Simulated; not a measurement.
System: Cd, space group P6_3/mmc (No. 194).

Starting cell:
```xyz
2
Lattice="2.9585 0.0000 0.0000 -1.4792 2.5621 0.0000 0.0000 0.0000 5.8859" Properties=species:S:1:pos:R:3 pbc="T T T"
Cd    0.0000    1.7081    1.4715
Cd    1.4792    0.8540    4.4144
```

Input of one of the runs behind the figure:
```
crystal:
  lattice:
    - [2.9584748202, 0.0, 0.0]
    - [-1.4792374101, 2.5621143508, 0.0]
    - [0.0, 0.0, 5.88592793]
  atoms:
    - { symbol: Cd, position: [0.3333333333, 0.6666666667, 0.25] }
    - { symbol: Cd, position: [0.6666666667, 0.3333333333, 0.75] }
kpoints:
  mp_grid: { grid: [14, 14, 6] }
  band_path:
    path:
      - [0.0, 0.0, 0.0]
      - [0.5, 0.0, 0.0]
      - [0.3333333333, 0.3333333333, 0.0]
      - [0.0, 0.0, 0.0]
      - [0.0, 0.0, 0.5]
      - [0.5, 0.0, 0.5]
      - [0.3333333333, 0.3333333333, 0.5]
      - [0.0, 0.0, 0.5]
      - [0.5, 0.0, 0.5]
    npoints: 14
scf:
  occupations: { method: fermi_dirac, width: 0.03 }
hamiltonian:
  xc: pbesol
  pseudopotentials: { kind: all_electron, lapw: { basis_error: 0.00025 } }
output:
  forces: true
  stress: true
  eigenvalues: true
  fatbands: true
  populations: true
  dos: { projected: true, de: 0.2, e_range: [-14, 8] }
```

Command:
```bash
dft run input.yaml --threads 1 --pin off --max-ram 2048MiB --backend cpu --events-out ev --progress --plain --runs-dir out
```

Computed with an electronic-structure code: periodic Kohn-Sham DFT of a crystal at fixed atoms, scaled to the stated factor times the given cell; pressure positive in compression, energy less spherical unpolarised free atoms. Level: PBEsol.

method all-electron LAPW; relativity scalar; k mesh 14×14×6; occupations Fermi–Dirac; smearing width 0.03 eV; basis error target 0.25 (meV/atom); nucleus Gaussian.

V(given) is 22.31 Å³/atom.

What does the calculation give for the energy less free atoms and pressure against V/V(given)? The V/V(given) takes the values 0.941, 0.970, 1.000, 1.030, 1.060.

A third-order Birch–Murnaghan fit gives V0 = 21.42 Å³/atom, B0 = 61.8 GPa and B′ = 6.2. The energy less free atoms is −1.1844 eV/atom at V/V(given) 0.941 and −1.1511 eV/atom at 1.060; the lowest computed point is at V/V(given) 0.970 (−1.1858 eV/atom), and no other minimum shows among the points. The pressure falls from 1.333 GPa at V/V(given) 0.941 to −4.463 GPa at 1.060, and changes sign near 0.961.

```csv
V/V(given),energy less free atoms (eV/atom),pressure (GPa)
0.941,-1.1844,1.333
0.970,-1.1858,-0.605
1.000,-1.1798,-2.208
1.030,-1.1678,-3.482
1.060,-1.1511,-4.463
```

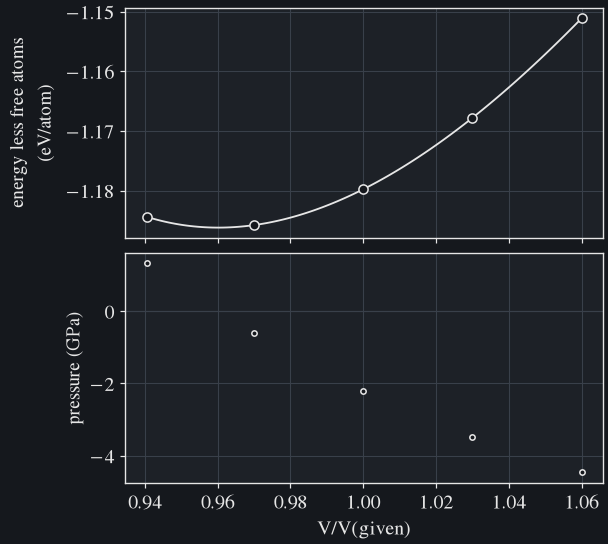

Limits of the calculation: the atomic fractions, and in a volume scan the shape, are frozen while scaling, which makes layered, chain and framework solids too stiff.

Time and hardware: 5 timed runs behind this (inputs of 2 atoms) took 27 to 49 s of wall time each (median 27 s), on one thread of Arm Neoverse V1. The hosts were shared, so the times are rough. The program was a development build.
